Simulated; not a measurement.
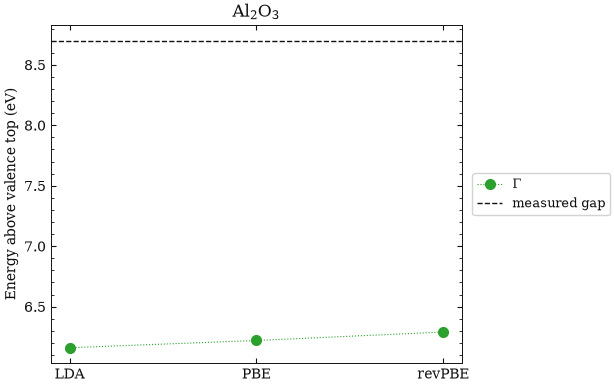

Lowest conduction level at Γ, counted from the valence-band top at Γ, by several methods on one cell of corundum-type Al$_{2}$O$_{3}$, space group R-3c, 10 atoms in the primitive cell; a = 4.760 Å, c = 12.996 Å (hexagonal axes). All runs are without spin-orbit coupling and carry no moments. The cell is at 7 GPa in PBE. The dashed line is the measured gap, 8.70 eV (doi:10.1038/s41467-018-03885-7).

| method | program | Γ (eV) |
| --- | --- | --- |
| LDA | unnamed code | 6.16 |
| PBE | unnamed code | 6.22 |
| revPBE | unnamed code | 6.29 |

What does r2SCAN give? It was run as: r2SCAN, built-in PAW, 7×7×7 k mesh, 500 eV cutoff, Fermi-Dirac smearing of 0.05 eV.

Answer. A meta-GGA of this kind opens the gap over the LDA and GGA values shown, the highest of which is 6.29 eV (revPBE) at Γ. r2SCAN gives 7.11 eV at Γ, which is +0.89 eV from PBE at Γ.

How far does each method lie from the measured gap?

Answer. The misses are −2.54 eV for LDA, −2.48 eV for PBE, −2.41 eV for revPBE and −1.59 eV for r2SCAN. r2SCAN is closest on these settings. The measured value also holds zero-point and thermal shifts, which these runs lack.

How do the methods rank at Γ?

Answer. From low to high: LDA 6.16, PBE 6.22, revPBE 6.29, r2SCAN 7.11 eV.

Settings. LDA: built-in PAW, 7×7×7 k mesh, 420 eV cutoff, Fermi-Dirac smearing of 0.05 eV. PBE: built-in PAW, 7×7×7 k mesh, 420 eV cutoff, Fermi-Dirac smearing of 0.05 eV. revPBE: built-in PAW, 7×7×7 k mesh, 420 eV cutoff, Fermi-Dirac smearing of 0.05 eV.

These are four of the 10 methods that were run on this cell. LDA, GGA and most meta-GGA functionals understate gaps. LDA, revPBE and r2SCAN: the PAW data sets were made with another functional.

Wall-clock times with 10 atoms in the input, where recorded: revPBE band structure, 5.8 s; PBE band structure, 8.1 s; LDA band structure, 8.4 s; r2SCAN band structure, 16 s. They ran on 4 threads of Arm Neoverse V1 or Intel Xeon at 2.7 GHz. Launch command: `dft run input.yaml --threads 4 --pin off --max-ram 11264MiB --backend cpu --events-out ev --progress --plain --runs-dir out`. This isn't a like-for-like benchmark. The hosts were shared with other jobs. The program was a development build.
